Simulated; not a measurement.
## Two runs on TiSi

System: TiSi (Pmm2, 8 atoms in the cell).
Method of run A: DFT, PBE, PAW, plane waves, scalar-relativistic, no spin polarisation.

The structure derives from an entry of the Crystallography Open Database. Text and figures count atoms from 1; the logs count them from 0 in places.

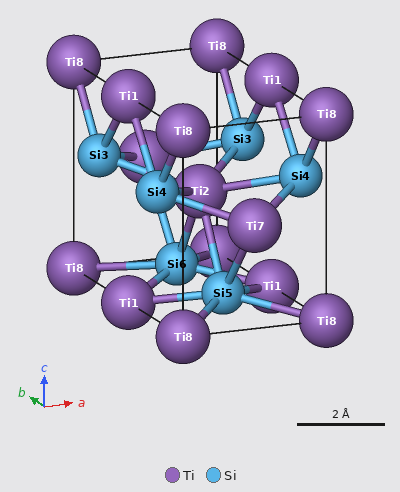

Fig. 1: The structure as given in the input (ball-and-stick view of the cell of the calculation, seen slightly off an axis; atoms are numbered from 1 in the order of the input).

**Input, run A**
```yaml
crystal:
  lattice:
    - [3.618, 0.0, 0.0]
    - [0.0, 6.492, 0.0]
    - [0.0, 0.0, 4.973]
  atoms:
    - { symbol: Ti, position: [0.0, 0.5, 0.0] }
    - { symbol: Ti, position: [0.5, 0.5, 0.5] }
    - { symbol: Si, position: [0.0, 0.766, 0.625] }
    - { symbol: Si, position: [0.0, 0.234, 0.625] }
    - { symbol: Si, position: [0.5, 0.288, 0.078] }
    - { symbol: Si, position: [0.5, 0.712, 0.078] }
    - { symbol: Ti, position: [0.5, 0.0, 0.5] }
    - { symbol: Ti, position: [0.0, 0.0, 0.0] }
hamiltonian:
  xc: pbe
  pseudopotentials: { kind: paw }
basis:
  ecutwfc: 420
kpoints:
  mp_grid: { grid: [7, 4, 5] }
scf:
  occupations: { method: fermi_dirac, width: 0.1 }
  lower_state_search: "off"
output:
  forces: true
  stress: true
```

Launched with:
```bash
dft run input.yaml --threads 2 --pin off --max-ram 5120MiB --backend cpu --events-out ev --progress --plain --runs-dir out
```

Hardware: 2 threads of Arm Neoverse V2, 24 GiB of memory available, shared host.

**Output, shortened to warnings, some set-up lines, iterations and results (run A)**
```
Basis set: ecut = 420 eV, 2281 PW (Γ), exchange–correlation on 50×90×72 points (8 copies of the dense FFT grid, shifted against one another)
Symmetry: 4 space group operations
k-points: 36 of 140 (time reversal used)
Initial density: superposition of atomic densities (neutral atoms: chi_scale 0, normalization atom), corrected by the library's trained network
[...]
SCF iter   1: F=—  HF=-12542.844426 eV  |F-HF|=—  |Δ(HF+E_count)|=         —  Δρ=5.69e-3  dr2=4.55e-2  ethr=1.77e-3  ⟨swp⟩=5.6  Hψ=6012  notcnv=0
SCF iter   2: F=—  HF=-12542.841885 eV  |F-HF|=—  |Δ(HF+E_count)|=   2.54e-3  Δρ=3.14e-3  dr2=1.26e-2  ethr=7.11e-5  ⟨swp⟩=1.1  Hψ=1731  notcnv=0
SCF iter   3: F=—  HF=-12542.841062 eV  |F-HF|=—  |Δ(HF+E_count)|=   8.23e-4  Δρ=5.33e-4  dr2=3.84e-4  ethr=1.96e-5  ⟨swp⟩=2.1  Hψ=1789  notcnv=0
SCF iter   4: F=—  HF=-12542.841005 eV  |F-HF|=—  |Δ(HF+E_count)|=   5.68e-5  Δρ=1.47e-4  dr2=2.49e-5  ethr=5.99e-7  ⟨swp⟩=2.0  Hψ=1988  notcnv=0
SCF iter   5: F=—  HF=-12542.840904 eV  |F-HF|=—  |Δ(HF+E_count)|=   1.02e-4  Δρ=5.25e-5  dr2=3.10e-6  ethr=3.88e-8  ⟨swp⟩=2.0  Hψ=2511  notcnv=0
SCF iter   6: F=—  HF=-12542.840903 eV  |F-HF|=—  |Δ(HF+E_count)|=   3.24e-7  Δρ=1.45e-5  dr2=2.14e-7  ethr=4.84e-9  ⟨swp⟩=3.0  Hψ=3076  notcnv=0
SCF iter   7: F=-12542.840903 eV  HF=-12542.840903 eV  |F-HF|=2.56e-9  |Δ(HF+E_count)|=   5.25e-9  Δρ=2.92e-6  dr2=1.07e-8  ethr=1.56e-10  ⟨swp⟩=4.0  Hψ=4490  notcnv=0
SCF 1 converged in 7 iterations: F = -12542.840903 eV  dr2 = 1.07e-8
SCF converged after 7 iterations
Free energy (F): -12542.840903 eV
Harris-Foulkes:  -12542.840903 eV  (|F-HF|=2.56e-9)
Internal energy: -12542.624201 eV  (E = F + TS)
E sigma→0 (E₀):  -12542.732552 eV
Entropy (-TS):   -0.216702 eV (-27.088 meV/atom)
Fermi energy:    12.879252 eV
--- Per-component energies (eV) ---
  E_band       = -523.993811
  E_kinetic    = 1279.049107
  E_local      = -3805.049870  (includes V_loc(G=0)·N_el)
  E_nonlocal   = 141.169564
  E_hartree    = 1624.890917
  E_xc         = -622.770571
  E_vxc        = -690.913023  (∫ρ·V_xc dr)
  E_paw        = -6244.561341  (= ΣΔE_a)
  E_vpaw       = -698.029145  (= ΣTr[D̂ρ^β])
  E_aug_tail   = 0.000543  (compensation charges beyond the density's cutoff)
  E_ewald      = -4915.352550
  E_smearing   = -0.216702  (= −TS)
  E_closure    = -0.000000  (closes the sum)
  Σ components = -12542.840903   (vs F -12542.840903, Δ=0.00e0)
--- Forces (eV/Å), atoms counted from 1 ---
  atom   1  Ti     0.00000000     0.00000000    -0.38724433
  atom   2  Ti    -0.00000000    -0.00000000     1.81086121
  atom   3  Si     0.00000000    -1.39061907    -1.22233152
  atom   4  Si    -0.00000000     1.39061907    -1.22233152
  atom   5  Si     0.00000000    -3.43091856    -0.39092101
  atom   6  Si    -0.00000000     3.43091856    -0.39092101
  atom   7  Ti     0.00000000    -0.00000000    -0.81179786
  atom   8  Ti    -0.00000000     0.00000000     2.61465514
  max |Σ_I F_I| component: 3.09e-5 eV/Å
--- Stress (GPa, compression-positive) ---
       19.145863      -0.000000      -0.000000
       -0.000000      28.740155      -0.000000
       -0.000000      -0.000000       5.127709
  P = ⅓ Tr σ = 17.6712 GPa (176.712 kbar)
```

For run B the input was changed thus:
```diff
-  mp_grid: { grid: [7, 4, 5] }
+  mp_grid: { grid: [4, 2, 3] }
+  max_iter: 60
```

What does this change do to the results?

The free energy of run B is 5.9 meV per atom higher, which comes mainly from the change of mesh; a solver setting shouldn't move a converged energy. The pressure goes from 17.67 to 17.91 GPa. The largest force goes from 3.453 to 3.374 eV/Å. The number of SCF iterations is the same. The irreducible k-points go from 36 to 12. On the same kind of shared host run B took about 0.33 times as long.

**Output, shortened to warnings, some set-up lines, iterations and results (run B)**
```
Basis set: ecut = 420 eV, 2281 PW (Γ), exchange–correlation on 50×90×72 points (8 copies of the dense FFT grid, shifted against one another)
Symmetry: 4 space group operations
k-points: 12 of 24 (time reversal used)
Initial density: superposition of atomic densities (neutral atoms: chi_scale 0, normalization atom), corrected by the library's trained network
[...]
SCF iter   1: F=—  HF=-12542.798204 eV  |F-HF|=—  |Δ(HF+E_count)|=         —  Δρ=5.69e-3  dr2=4.65e-2  ethr=1.77e-3  ⟨swp⟩=5.7  Hψ=1990  notcnv=0
SCF iter   2: F=—  HF=-12542.794977 eV  |F-HF|=—  |Δ(HF+E_count)|=   3.23e-3  Δρ=3.26e-3  dr2=1.48e-2  ethr=7.27e-5  ⟨swp⟩=1.1  Hψ=577  notcnv=0
SCF iter   3: F=—  HF=-12542.793512 eV  |F-HF|=—  |Δ(HF+E_count)|=   1.46e-3  Δρ=5.00e-4  dr2=3.41e-4  ethr=2.31e-5  ⟨swp⟩=2.0  Hψ=619  notcnv=0
SCF iter   4: F=—  HF=-12542.793449 eV  |F-HF|=—  |Δ(HF+E_count)|=   6.31e-5  Δρ=1.20e-4  dr2=1.75e-5  ethr=5.33e-7  ⟨swp⟩=2.0  Hψ=658  notcnv=0
SCF iter   5: F=—  HF=-12542.793351 eV  |F-HF|=—  |Δ(HF+E_count)|=   9.84e-5  Δρ=3.30e-5  dr2=1.10e-6  ethr=2.74e-8  ⟨swp⟩=2.0  Hψ=681  notcnv=0
SCF iter   6: F=—  HF=-12542.793351 eV  |F-HF|=—  |Δ(HF+E_count)|=   2.54e-8  Δρ=9.23e-6  dr2=1.00e-7  ethr=1.56e-10  ⟨swp⟩=4.2  Hψ=1634  notcnv=0
SCF iter   7: F=-12542.793351 eV  HF=-12542.793351 eV  |F-HF|=1.59e-8  |Δ(HF+E_count)|=   1.65e-8  Δρ=3.89e-6  dr2=1.89e-8  ethr=1.56e-10  ⟨swp⟩=4.0  Hψ=1476  notcnv=0
SCF 1 converged in 7 iterations: F = -12542.793351 eV  dr2 = 1.89e-8
SCF converged after 7 iterations
Free energy (F): -12542.793351 eV
Harris-Foulkes:  -12542.793351 eV  (|F-HF|=1.59e-8)
Internal energy: -12542.604438 eV  (E = F + TS)
E sigma→0 (E₀):  -12542.698894 eV
Entropy (-TS):   -0.188912 eV (-23.614 meV/atom)
Fermi energy:    12.860969 eV
--- Per-component energies (eV) ---
  E_band       = -524.109643
  E_kinetic    = 1279.108506
  E_local      = -3804.959887  (includes V_loc(G=0)·N_el)
  E_nonlocal   = 141.224759
  E_hartree    = 1624.731930
  E_xc         = -622.793298
  E_vxc        = -690.939969  (∫ρ·V_xc dr)
  E_paw        = -6244.564441  (= ΣΔE_a)
  E_vpaw       = -697.997316  (= ΣTr[D̂ρ^β])
  E_aug_tail   = 0.000543  (compensation charges beyond the density's cutoff)
  E_ewald      = -4915.352550
  E_smearing   = -0.188912  (= −TS)
  E_closure    = -0.000000  (closes the sum)
  Σ components = -12542.793351   (vs F -12542.793351, Δ=0.00e0)
--- Forces (eV/Å), atoms counted from 1 ---
  atom   1  Ti     0.00000000     0.00000000    -0.43234180
  atom   2  Ti    -0.00000000     0.00000000     1.81125147
  atom   3  Si     0.00000000    -1.31758540    -1.19455038
  atom   4  Si    -0.00000000     1.31758540    -1.19455038
  atom   5  Si     0.00000000    -3.35716145    -0.34083626
  atom   6  Si    -0.00000000     3.35716145    -0.34083626
  atom   7  Ti     0.00000000     0.00000000    -0.90208187
  atom   8  Ti    -0.00000000    -0.00000000     2.59394358
  max |Σ_I F_I| component: 1.89e-6 eV/Å
--- Stress (GPa, compression-positive) ---
       19.510315      -0.000000      -0.000000
       -0.000000      28.791622       0.000000
       -0.000000       0.000000       5.432556
  P = ⅓ Tr σ = 17.9115 GPa (179.115 kbar)
```

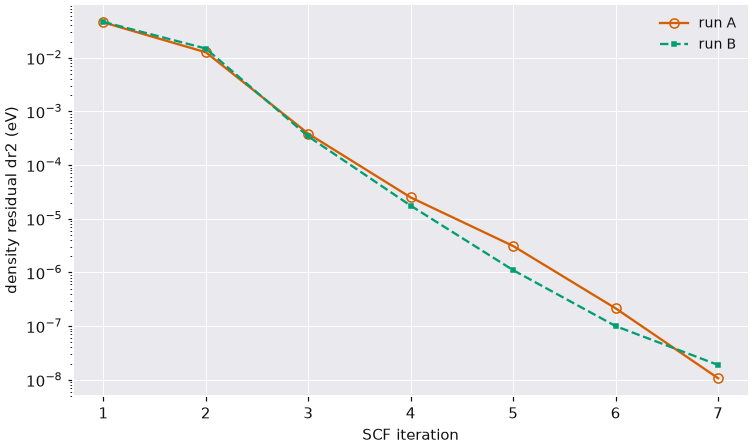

Fig. 2: Convergence of the two runs: density residual dr2 against the SCF iteration. Run A takes 7 iterations in all, and run B takes 7.

**The two runs side by side**

| quantity | run A | run B |
| --- | --- | --- |
| outcome | converged | converged |
| free energy per atom (eV) | −1567.8551 | −1567.8492 |
| energy per atom, smearing taken to zero (eV) | −1567.8416 | −1567.8374 |
| pressure (GPa) | 17.67 | 17.91 |
| largest force (eV/Å) | 3.453 | 3.374 |
| SCF iterations | 7 | 7 |
| irreducible k-points | 36 | 12 |
| plane waves at Γ | 2281 | 2281 |
| wall time (shared host) | 7.4 s | 2.4 s |

For run B: The k-point mesh may be coarse for a cell of this size, so the results may not be converged.
